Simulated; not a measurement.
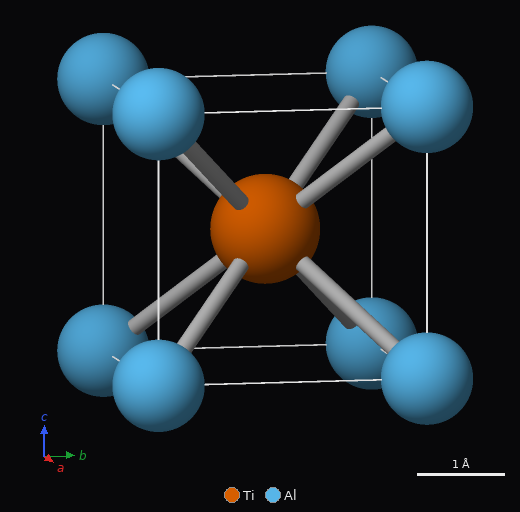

View slightly off an axis, drawn as a ball-and-stick model. The lines enclose the conventional unit cell; boundary atoms appear with their images. Cell: a = 3.17 Å, b = 3.17 Å, c = 3.17 Å, α = 90.00°, β = 90.00°, γ = 90.00°.

Its origin is a measured structure from the Crystallography Open Database. Earlier steps of the study may have refined or changed the cell and positions. It was run through an electronic-structure code as a DFT input.

**State composition, symmetry and coordination.**

Composition: TiAl. The structure has Pm-3m (No. 221) symmetry and a primitive cubic lattice. Structure type: caesium chloride (CsCl, B2) type. In the cell are 1 Ti, 1 Al, which makes 1 formula unit. The neighbours of Ti are eight Al in a cubic arrangement at about 2.7 Å. Al bonds to eight Ti in a cubic arrangement at about 2.7 Å. Not all metal-metal contacts are counted. The bonds build a three-dimensional framework.

The calculation used DFT r2SCAN, scalar-relativistic, plane waves, PAW, with wavefunction cutoff 500 eV, a 14×14×14 k-point mesh, Gaussian smearing of 0.1 eV, no spin polarisation.

**Metal or not?**

A metal: bands cross the Fermi level.

**How are the electrons shared out in a Bader analysis?**

Ti +0.71 e; Al -0.71 e.

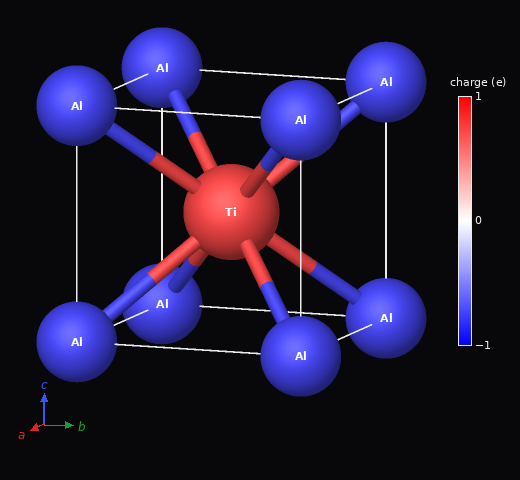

The atoms coloured by those charges. The run's cell of 2 atoms is drawn.

**Do the forces and the stress vanish for this geometry?**

Yes. All forces vanish to within 0.01 eV/Å. The pressure is 0.0 GPa, close to zero.

Run time: the r2SCAN single point behind this (2 atoms in its input) needed 30 s of wall time on one thread of Intel Xeon Platinum 8175M (Skylake/Cascade Lake), with a peak memory of 0.48 GiB. Launch command: `dft run input.yaml --threads 1 --pin off --max-ram 2560MiB --backend cpu --events-out ev --progress --plain --runs-dir out`. The host was shared with other jobs. The program was a development build.
